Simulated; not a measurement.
## Electronic structure of Ta in real space

```
Ta
1.0
     0.00000   -2.10393   -2.10393
    -2.10393    0.00000   -2.10393
     2.10393    2.10393   -4.20786
Ta
2
Cartesian
  0.0000 0.0000 -4.2079
  0.0000 0.0000 0.0000
```

Space group Fm-3m.

Method: DFT r2SCAN, scalar-relativistic, plane waves, PAW.

The density is the valence pseudo-density of a PAW calculation; it isn't the true density close to the nuclei.

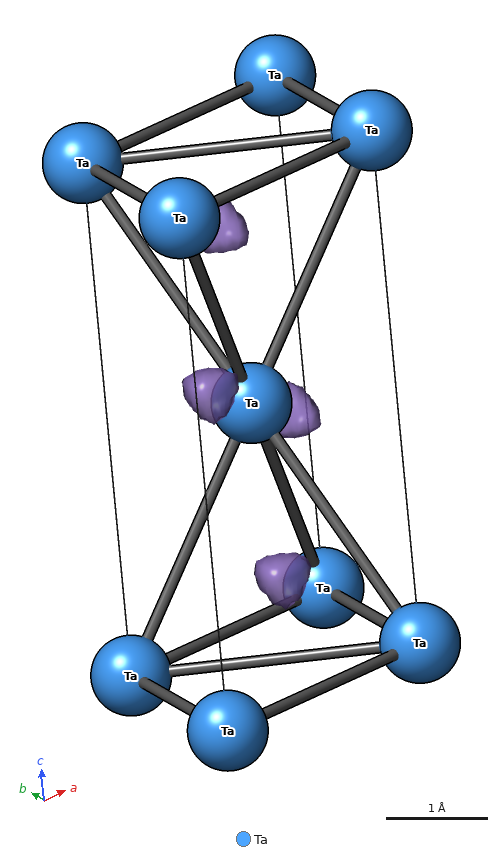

Figure 1. Isosurface of the electron localisation function at 0.65 (purple), seen slightly off an axis. Only the valence region is drawn (cores and ρ < 0.01 e/Å³ removed). Sticks mark near contacts.

> Describe the localisation domains.

The surface consists of four pockets between the atoms, centred on no nucleus (multi-centre or interstitial), counted in one cell of 2 atoms. Any copies at cell faces, edges or corners count once. There are no localised bonds or lone pairs at this value.


Ta–Ta (2.98 Å): the ELF is about 0.30 at the midpoint.

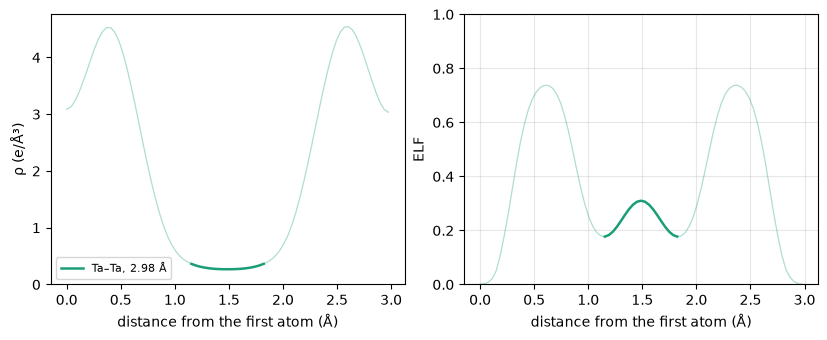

Figure 2. Valence electron density and ELF along straight lines between neighbouring atoms. Thin, pale parts lie inside the atomic spheres.

> What can be read from the curves?

Ta–Ta (2.98 Å): ρ is about 0.27 e/Å³ halfway; the ELF is about 0.30 at the midpoint.

> Does the calculation give a band gap?

It has no gap at the Fermi level at this level of theory.

A run of the r2SCAN single point behind this (2 atoms in its input) needed 86 s on one thread of Intel Xeon at 2.5 GHz (Skylake/Cascade Lake), with a peak memory of 0.71 GiB. Launch command: `dft run input.yaml --threads 1 --pin off --max-ram 2560MiB --backend cpu --events-out ev --progress --plain --runs-dir out`. The host was shared with other jobs. The program was a development build.
